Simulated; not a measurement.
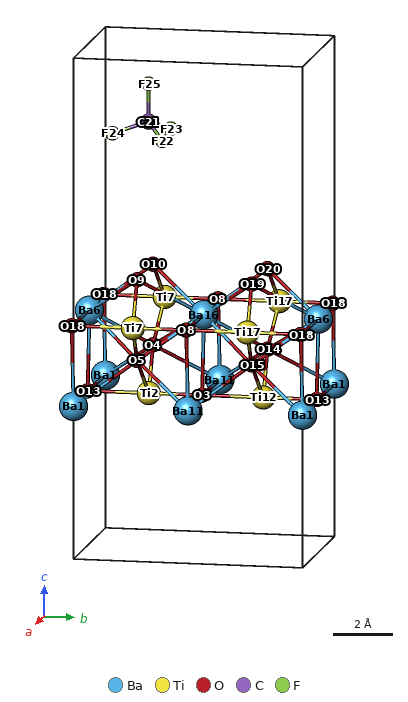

The structure as given in the input (ball-and-stick view of the cell of the calculation, with the vacuum cut short, seen slightly off an axis; atoms are numbered from 1 in the order of the input). An atom can appear more than once, as a periodic image.

# Ba₄Ti₄CO₁₂F₄: molecular dynamics (part 1 of 3)

- system: Ba₄Ti₄CO₁₂F₄ (slab, 25 atoms in the cell)
- method: DFT r2SCAN-D3(BJ), scalar-relativistic, plane waves, PAW, PAW set soft_1, no spin polarisation

The structure derives from an entry of the Crystallography Open Database. The input holds or restrains some coordinates. It belongs to a series of runs on one base structure; here: dynamics from the start. Figures and captions count atoms from 1; the log counts them from 0 in places.

**What the program printed**
```
Warning: md: disabling space-group detection — thermal motion breaks the input geometry's symmetry, so no spatial operation reduces the k-mesh or symmetrises the density; time reversal is kept, so that k and −k are solved as one point where they differ and the mesh holds both, and exact exchange and, on two spinor components, a DFT+U term hold to it where the run has them: on two components no moment then forms, and a state that bears one, which a typed moment (crystal.atoms[].spin; refused beside efield: under a hybrid functional) reaches, can lie lower, under hf by electronvolts; crystal.symmetry.detect: false (a key that needs symmetry detection or time reversal refuses this as the deck is read) with time_reversal: false beside it drops time reversal too
Warning: the engine holds no damping parameters fitted to this dispersion correction and functional, so the run takes those fitted to r2scan beside the three-body term, which d3bj leaves out (hamiltonian.dispersion, under Limitations)
settings of this run that can trade accuracy for cost: accuracy: low. Do not mix this run's numbers with those of runs without the same settings; the input reference describes each key
Engine: dft, aarch64-unknown-linux-gnu
Pseudopotentials: kind: paw
Pseudopotential: Ba, paw, valence charge 10, recommended cutoff 500 eV (meta_gga), [file]
Pseudopotential: Ti, paw, valence charge 12, recommended cutoff 500 eV (meta_gga), [file]
Pseudopotential: O, paw, valence charge 6, recommended cutoff 500 eV (meta_gga), [file]
Pseudopotential: C, paw, valence charge 4, recommended cutoff 500 eV (meta_gga), [file]
Pseudopotential: F, paw, valence charge 7, recommended cutoff 500 eV (meta_gga), [file]
Functional definition: r2SCAN
  parameter k0 = 0.174
  parameter k1 = 0.065
  parameter a1 = 4.9479
  exchange = r2scan_x(k0 = k0, k1 = k1, a1 = a1)
  correlation = r2scan_c
Crystal: 25 atoms, lattice volume = 874.497 Å³
Basis set: ecut = 500 eV, 22199 PW (Γ), exchange–correlation on 135×180×432 points (27 copies of the dense FFT grid, shifted against one another)
Bands: 121, of which v1, the nominal top of the filled ones, is band 96 counted from 1 (95 counted from 0)
Symmetry: 1 space group operations
k-points: 2
Non-local potential: Ba, projectors of the file, l = 0: 3, l = 1: 2, l = 2: 2, l = 3: 2
Non-local potential: Ti, projectors of the file, l = 0: 3, l = 1: 2, l = 2: 3, l = 3: 1
Non-local potential: O, projectors of the file, l = 0: 2, l = 1: 2, l = 2: 1
Non-local potential: C, projectors of the file, l = 0: 2, l = 1: 2, l = 2: 1
Non-local potential: F, projectors of the file, l = 0: 2, l = 1: 2, l = 2: 1
PAW form: soft (Blöchl's): semilocal exchange-correlation on the pseudo side does not see the compensation charge
PAW frozen core: Ba, regenerated for the run's functional (the file was generated under x = pbe(κ = 0.804, μ = 0.2195149727645171), c = pbe(β = 0.06672455060314922))
PAW frozen core: Ti, regenerated for the run's functional (the file was generated under x = pbe(κ = 0.804, μ = 0.2195149727645171), c = pbe(β = 0.06672455060314922))
PAW frozen core: O, regenerated for the run's functional (the file was generated under x = pbe(κ = 0.804, μ = 0.2195149727645171), c = pbe(β = 0.06672455060314922))
PAW frozen core: C, regenerated for the run's functional (the file was generated under x = pbe(κ = 0.804, μ = 0.2195149727645171), c = pbe(β = 0.06672455060314922))
PAW frozen core: F, regenerated for the run's functional (the file was generated under x = pbe(κ = 0.804, μ = 0.2195149727645171), c = pbe(β = 0.06672455060314922))
PAW one-centre angular grid: Ba, 302 points (default); XC on 160 Gauss nodes
PAW one-centre angular grid: Ti, 590 points (default); XC on 160 Gauss nodes
PAW one-centre angular grid: O, 302 points (default); XC on 160 Gauss nodes
PAW one-centre angular grid: C, 302 points (default); XC on 219 of its mesh's 2255 points in the sphere
PAW one-centre angular grid: F, 302 points (default); XC on 160 Gauss nodes
Initial wavefunctions: pseudopotential atomic-orbital guess
Functional: x = r2scan, c = r2scan; τ floored in thin density (d = 2e-4 eV/Å³)
SCF iter   1: F=-44045.288500 eV  HF=-44246.482291 eV  |F-HF|=2.01e2  |Δ(HF+E_count)|=         —  Δρ=1.17e-1  dr2=2.25e2  dr2_τ=8.37e0  ethr=3.10e-3  ⟨swp⟩=9.5  Hψ=1230  notcnv=0  defer=9
preconditioner: auto → Resta (q_TF=auto, 2.119 Å⁻¹)  ε∞=2.3  [insulator: Δε(μ)=5.140 eV  Ē_g=13.402 eV  σ=0.020 eV  W_gap=1.00  n_scr=134 (ndim 8)  ℏωp=15.1 eV  f_vac=0.520  D(μ)=0.00/eV (n_scr^D=0)  ε∞_Penn≈2.3  vacuum switching on, ρ_ref=1.3e-2 e/Å³]
SCF iter   2: F=-40837.003868 eV  HF=-44376.401965 eV  |F-HF|=3.54e3  |Δ(HF+E_count)|=    1.30e2  Δρ=3.17e-1  dr2=3.64e3  dr2_τ=6.53e1  ethr=3.10e-3  ⟨swp⟩=7.5  Hψ=890  notcnv=0  defer=36  recentre
preconditioner: auto → LDOS  [metal: Δε(μ)=0.024 eV  Ē_g=10.940 eV  σ=0.020 eV  W_gap=0.29  n_scr=134 (ndim 8)  ℏωp=14.9 eV  f_vac=0.546  D(μ)=23.06/eV (n_scr^D=150)  β→1.0]
SCF iter   3: F=-44079.450879 eV  HF=-44232.720741 eV  |F-HF|=1.53e2  |Δ(HF+E_count)|=    1.44e2  Δρ=8.49e-2  dr2=1.68e2  dr2_τ=1.27e0  ethr=3.10e-3  ⟨swp⟩=8.5  Hψ=939  notcnv=0  defer=34
SCF iter   4: F=-44125.254730 eV  HF=-44215.672931 eV  |F-HF|=9.04e1  |Δ(HF+E_count)|=    1.70e1  Δρ=5.16e-2  dr2=9.63e1  dr2_τ=1.14e0  ethr=3.10e-3  ⟨swp⟩=4.0  Hψ=485  notcnv=0  defer=16
automatic band count: iteration 4 solves 111 bands in place of 121: the levels show a gap, and the empty bands left out lie too high to hold charge; the band table lists the bands solved (type scf.n_extra_bands for more)
SCF iter   5: F=-44189.875713 eV  HF=-44206.072776 eV  |F-HF|=1.62e1  |Δ(HF+E_count)|=    9.60e0  Δρ=2.76e-2  dr2=1.74e1  dr2_τ=3.27e-1  ethr=3.10e-3  ⟨swp⟩=4.5  Hψ=441  notcnv=0  defer=14
SCF iter   6: F=-44195.276350 eV  HF=-44204.928500 eV  |F-HF|=9.65e0  |Δ(HF+E_count)|=    1.14e0  Δρ=1.76e-2  dr2=1.03e1  dr2_τ=1.12e-1  ethr=3.10e-3  ⟨swp⟩=3.5  Hψ=382  notcnv=0  defer=14
SCF iter   7: F=-43823.349877 eV  HF=-44208.372792 eV  |F-HF|=3.85e2  |Δ(HF+E_count)|=    3.44e0  Δρ=1.02e-1  dr2=3.98e2  dr2_τ=4.99e0  ethr=3.10e-3  ⟨swp⟩=4.5  Hψ=352  notcnv=0  defer=14  recentre
SCF iter   8: F=-44178.035265 eV  HF=-44205.352720 eV  |F-HF|=2.73e1  |Δ(HF+E_count)|=    3.02e0  Δρ=2.84e-2  dr2=2.86e1  dr2_τ=4.78e-1  ethr=3.10e-3  ⟨swp⟩=5.0  Hψ=427  notcnv=0  defer=5
SCF iter   9: F=-44203.982943 eV  HF=-44204.640319 eV  |F-HF|=6.57e-1  |Δ(HF+E_count)|=   7.12e-1  Δρ=1.06e-2  dr2=9.52e-1  dr2_τ=2.59e-2  ethr=3.10e-3  ⟨swp⟩=4.0  Hψ=534  notcnv=0  defer=21
automatic band count: iteration 9 solves 121 bands in place of 111: the levels no longer show a gap clear of their residuals, so the SCF keeps every band
SCF iter  10: F=-44204.281186 eV  HF=-44204.561722 eV  |F-HF|=2.81e-1  |Δ(HF+E_count)|=   7.86e-2  Δρ=7.95e-3  dr2=4.21e-1  dr2_τ=8.32e-3  ethr=4.96e-4  ⟨swp⟩=2.0  Hψ=309  notcnv=0  defer=28
SCF iter  11: F=-44195.873200 eV  HF=-44204.780173 eV  |F-HF|=8.91e0  |Δ(HF+E_count)|=   2.18e-1  Δρ=1.65e-2  dr2=9.34e0  dr2_τ=1.33e-1  ethr=2.19e-4  ⟨swp⟩=3.0  Hψ=372  notcnv=0  defer=28  recentre
SCF iter  12: F=-44200.198524 eV  HF=-44204.583011 eV  |F-HF|=4.38e0  |Δ(HF+E_count)|=   1.97e-1  Δρ=1.05e-2  dr2=4.55e0  dr2_τ=5.57e-2  ethr=2.19e-4  ⟨swp⟩=2.0  Hψ=402  notcnv=0  defer=30
SCF iter  13: F=-44204.441601 eV  HF=-44204.531663 eV  |F-HF|=9.01e-2  |Δ(HF+E_count)|=   5.13e-2  Δρ=5.81e-3  dr2=1.62e-1  dr2_τ=6.03e-3  ethr=2.19e-4  ⟨swp⟩=2.0  Hψ=348  notcnv=0  defer=30
SCF iter  14: F=-44204.368014 eV  HF=-44204.523550 eV  |F-HF|=1.56e-1  |Δ(HF+E_count)|=   8.11e-3  Δρ=4.05e-3  dr2=1.90e-1  dr2_τ=3.67e-3  ethr=8.41e-5  ⟨swp⟩=2.0  Hψ=238  notcnv=0  defer=30
SCF iter  15: F=-44204.486003 eV  HF=-44204.515098 eV  |F-HF|=2.91e-2  |Δ(HF+E_count)|=   8.45e-3  Δρ=1.41e-3  dr2=3.51e-2  dr2_τ=5.57e-4  ethr=8.41e-5  ⟨swp⟩=2.0  Hψ=306  notcnv=0  defer=28
SCF iter  16: F=-44204.494814 eV  HF=-44204.515156 eV  |F-HF|=2.03e-2  |Δ(HF+E_count)|=   5.81e-5  Δρ=9.31e-4  dr2=2.30e-2  dr2_τ=3.16e-4  ethr=1.83e-5  ⟨swp⟩=2.0  Hψ=350  notcnv=0  defer=28
[...]
  greatest PAW one-centre occupation: 1.000 electrons in one spin orbital (limit 2), on the Ti atom at site 11 (counted from 0), in its partial waves of l = 1
md step     0: t =     0.00 fs  T =  4071.8 K  F+E_penalty+E_count = -44204.51490736 eV  E_kin = 10.000157 eV  conserved = -44194.51475045 eV  (25 SCF iters)
Initial density: handed on by an earlier stage of this run
Initial wavefunctions: those handed on with the density
automatic band count: iteration 1 solves 111 bands in place of 121: the levels show a gap, and the empty bands left out lie too high to hold charge; the band table lists the bands solved (type scf.n_extra_bands for more)
preconditioner: auto → LDOS  [insulator: Δε(μ)=0.081 eV  Ē_g=9.156 eV  σ=0.020 eV  W_gap=0.76  n_scr=134 (ndim 8)  ℏωp=15.1 eV  f_vac=0.558  D(μ)=12.24/eV (n_scr^D=62)  ε∞_Penn≈3.7  β→1.0]
md step     1: t =     1.00 fs  T =  4090.5 K  F+E_penalty+E_count = -44204.56073953 eV  E_kin = 10.045968 eV  conserved = -44194.51477116 eV  (9 SCF iters)
[... from here on the SCF iterations and repeated set-up lines of each step are left out, up to the last step ...]
md step     2: t =     2.00 fs  T =  4145.4 K  F+E_penalty+E_count = -44204.69572468 eV  E_kin = 10.180906 eV  conserved = -44194.51481894 eV  (10 SCF iters)
md step     3: t =     3.00 fs  T =  4236.4 K  F+E_penalty+E_count = -44204.91923134 eV  E_kin = 10.404351 eV  conserved = -44194.51488009 eV  (10 SCF iters)
md step     4: t =     4.00 fs  T =  4363.1 K  F+E_penalty+E_count = -44205.23044702 eV  E_kin = 10.715520 eV  conserved = -44194.51492684 eV  (14 SCF iters)
md step     5: t =     5.00 fs  T =  4525.3 K  F+E_penalty+E_count = -44205.62872355 eV  E_kin = 11.113867 eV  conserved = -44194.51485696 eV  (11 SCF iters)
md step     6: t =     6.00 fs  T =  4723.9 K  F+E_penalty+E_count = -44206.11620737 eV  E_kin = 11.601563 eV  conserved = -44194.51464449 eV  (21 SCF iters)
md step     7: t =     7.00 fs  T =  4958.3 K  F+E_penalty+E_count = -44206.69262038 eV  E_kin = 12.177245 eV  conserved = -44194.51537575 eV  (15 SCF iters)
md step     8: t =     8.00 fs  T =  5224.7 K  F+E_penalty+E_count = -44207.34763816 eV  E_kin = 12.831535 eV  conserved = -44194.51610272 eV  (14 SCF iters)
md step     9: t =     9.00 fs  T =  5518.8 K  F+E_penalty+E_count = -44208.07078424 eV  E_kin = 13.553730 eV  conserved = -44194.51705404 eV  (13 SCF iters)
md step    10: t =    10.00 fs  T =  5834.8 K  F+E_penalty+E_count = -44208.84831734 eV  E_kin = 14.329912 eV  conserved = -44194.51840511 eV  (13 SCF iters, 3 dispersion substeps)
md step    11: t =    11.00 fs  T =  6164.8 K  F+E_penalty+E_count = -44209.66091222 eV  E_kin = 15.140477 eV  conserved = -44194.52043525 eV  (9 SCF iters, 3 dispersion substeps)
md step    12: t =    12.00 fs  T =  6496.4 K  F+E_penalty+E_count = -44210.47923221 eV  E_kin = 15.954836 eV  conserved = -44194.52439669 eV  (11 SCF iters, 3 dispersion substeps)
md step    13: t =    13.00 fs  T =  6808.2 K  F+E_penalty+E_count = -44211.25001715 eV  E_kin = 16.720609 eV  conserved = -44194.52940787 eV  (9 SCF iters, 3 dispersion substeps)
md step    14: t =    14.00 fs  T =  7076.5 K  F+E_penalty+E_count = -44211.90985516 eV  E_kin = 17.379579 eV  conserved = -44194.53027636 eV  (17 SCF iters, 3 dispersion substeps)
md step    15: t =    15.00 fs  T =  7286.7 K  F+E_penalty+E_count = -44212.42863000 eV  E_kin = 17.895770 eV  conserved = -44194.53286012 eV  (15 SCF iters, 3 dispersion substeps)
md step    16: t =    16.00 fs  T =  7427.0 K  F+E_penalty+E_count = -44212.77577182 eV  E_kin = 18.240273 eV  conserved = -44194.53549917 eV  (18 SCF iters, 3 dispersion substeps)
md step    17: t =    17.00 fs  T =  7485.0 K  F+E_penalty+E_count = -44212.92001150 eV  E_kin = 18.382791 eV  conserved = -44194.53722040 eV  (13 SCF iters, 3 dispersion substeps)
md step    18: t =    18.00 fs  T =  7454.8 K  F+E_penalty+E_count = -44212.84592800 eV  E_kin = 18.308649 eV  conserved = -44194.53727904 eV  (15 SCF iters, 3 dispersion substeps)
md step    19: t =    19.00 fs  T =  7341.3 K  F+E_penalty+E_count = -44212.56484521 eV  E_kin = 18.029871 eV  conserved = -44194.53497385 eV  (14 SCF iters, 3 dispersion substeps)
md step    20: t =    20.00 fs  T =  7163.6 K  F+E_penalty+E_count = -44212.12354642 eV  E_kin = 17.593368 eV  conserved = -44194.53017808 eV  (18 SCF iters, 3 dispersion substeps)
md step    21: t =    21.00 fs  T =  6955.0 K  F+E_penalty+E_count = -44211.60473421 eV  E_kin = 17.081008 eV  conserved = -44194.52372628 eV  (10 SCF iters, 3 dispersion substeps)
md step    22: t =    22.00 fs  T =  6757.7 K  F+E_penalty+E_count = -44211.11374930 eV  E_kin = 16.596440 eV  conserved = -44194.51730928 eV  (9 SCF iters, 3 dispersion substeps)
md step    23: t =    23.00 fs  T =  6611.9 K  F+E_penalty+E_count = -44210.75224646 eV  E_kin = 16.238534 eV  conserved = -44194.51371282 eV  (9 SCF iters, 3 dispersion substeps)
md step    24: t =    24.00 fs  T =  6545.0 K  F+E_penalty+E_count = -44210.58601322 eV  E_kin = 16.074027 eV  conserved = -44194.51198637 eV  (7 SCF iters, 3 dispersion substeps)
md step    25: t =    25.00 fs  T =  6566.3 K  F+E_penalty+E_count = -44210.64011293 eV  E_kin = 16.126476 eV  conserved = -44194.51363716 eV  (9 SCF iters, 3 dispersion substeps)
md step    26: t =    26.00 fs  T =  6665.9 K  F+E_penalty+E_count = -44210.88923379 eV  E_kin = 16.371046 eV  conserved = -44194.51818823 eV  (7 SCF iters, 3 dispersion substeps)
md step    27: t =    27.00 fs  T =  6815.4 K  F+E_penalty+E_count = -44211.26234969 eV  E_kin = 16.738107 eV  conserved = -44194.52424291 eV  (6 SCF iters, 3 dispersion substeps)
md step    28: t =    28.00 fs  T =  6976.2 K  F+E_penalty+E_count = -44211.66351758 eV  E_kin = 17.133234 eV  conserved = -44194.53028343 eV  (6 SCF iters, 3 dispersion substeps)
md step    29: t =    29.00 fs  T =  7109.3 K  F+E_penalty+E_count = -44211.99516442 eV  E_kin = 17.460057 eV  conserved = -44194.53510725 eV  (6 SCF iters, 3 dispersion substeps)
md step    30: t =    30.00 fs  T =  7182.2 K  F+E_penalty+E_count = -44212.17709383 eV  E_kin = 17.639084 eV  conserved = -44194.53800987 eV  (10 SCF iters, 3 dispersion substeps)
md step    31: t =    31.00 fs  T =  7174.1 K  F+E_penalty+E_count = -44212.15791123 eV  E_kin = 17.619115 eV  conserved = -44194.53879603 eV  (5 SCF iters, 3 dispersion substeps)
md step    32: t =    32.00 fs  T =  7077.1 K  F+E_penalty+E_count = -44211.91869208 eV  E_kin = 17.381006 eV  conserved = -44194.53768586 eV  (6 SCF iters, 3 dispersion substeps)
md step    33: t =    33.00 fs  T =  6895.7 K  F+E_penalty+E_count = -44211.47058060 eV  E_kin = 16.935483 eV  conserved = -44194.53509805 eV  (5 SCF iters, 3 dispersion substeps)
md step    34: t =    34.00 fs  T =  6644.0 K  F+E_penalty+E_count = -44210.84869496 eV  E_kin = 16.317162 eV  conserved = -44194.53153297 eV  (6 SCF iters, 3 dispersion substeps)
md step    35: t =    35.00 fs  T =  6342.6 K  F+E_penalty+E_count = -44210.10451645 eV  E_kin = 15.577018 eV  conserved = -44194.52749802 eV  (5 SCF iters, 3 dispersion substeps)
md step    36: t =    36.00 fs  T =  6016.0 K  F+E_penalty+E_count = -44209.29826690 eV  E_kin = 14.774862 eV  conserved = -44194.52340510 eV  (7 SCF iters, 3 dispersion substeps)
md step    37: t =    37.00 fs  T =  5689.4 K  F+E_penalty+E_count = -44208.49228272 eV  E_kin = 13.972710 eV  conserved = -44194.51957248 eV  (7 SCF iters, 3 dispersion substeps)
```

The r2SCAN-D3(BJ) dynamics run behind this (25 atoms in its input) took 59 min (wall time) on 4 threads of Arm Neoverse V1, with a peak memory of 2.5 GiB. The command was `dft run input.yaml --threads 4 --pin off --max-ram 10240MiB --backend cpu --events-out ev --progress --plain --runs-dir out`. The host was shared, and the program was a development build.
